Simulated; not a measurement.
System: Ag, space group Fm-3m (No. 225).

Starting cell:
```
CELL_PARAMETERS angstrom
0.00000 2.04275 2.04275
2.04275 0.00000 2.04275
2.04275 2.04275 0.00000
ATOMIC_POSITIONS crystal
Ag 0.00000 0.00000 0.00000
```

Calculation: volume and cell lengths of one structure relaxed by several density functionals; plane waves with PAW datasets, Γ-centred k mesh. All runs: no spin polarisation.

| setting | value |
| --- | --- |
| occupations | Gaussian |
| smearing width | 0.1 eV |

The space group named is that of the starting cell.

Describe the result: the volume by functional. The cases: LDA; PBE+D3(BJ); PBE.

LDA gives 16.03 Å³/atom, PBE+D3(BJ) 16.89 Å³/atom and PBE 17.83 Å³/atom.

```tsv
functional	volume (Å³/atom)
LDA	16.03
PBE+D3(BJ)	16.89
PBE	17.83
```

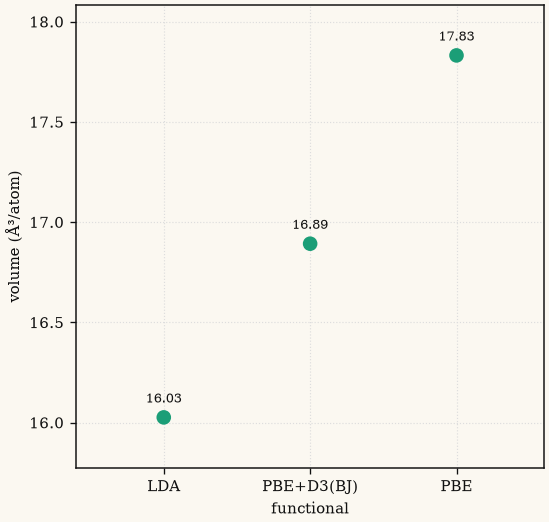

Run times: 3 of the runs behind this needed 13 to 18 s of wall time each, on one thread of Intel Xeon Platinum 8259CL (Skylake/Cascade Lake) or Intel Xeon Platinum 8375C (Ice Lake). The hosts were shared, so the times are rough. The program was a development build.
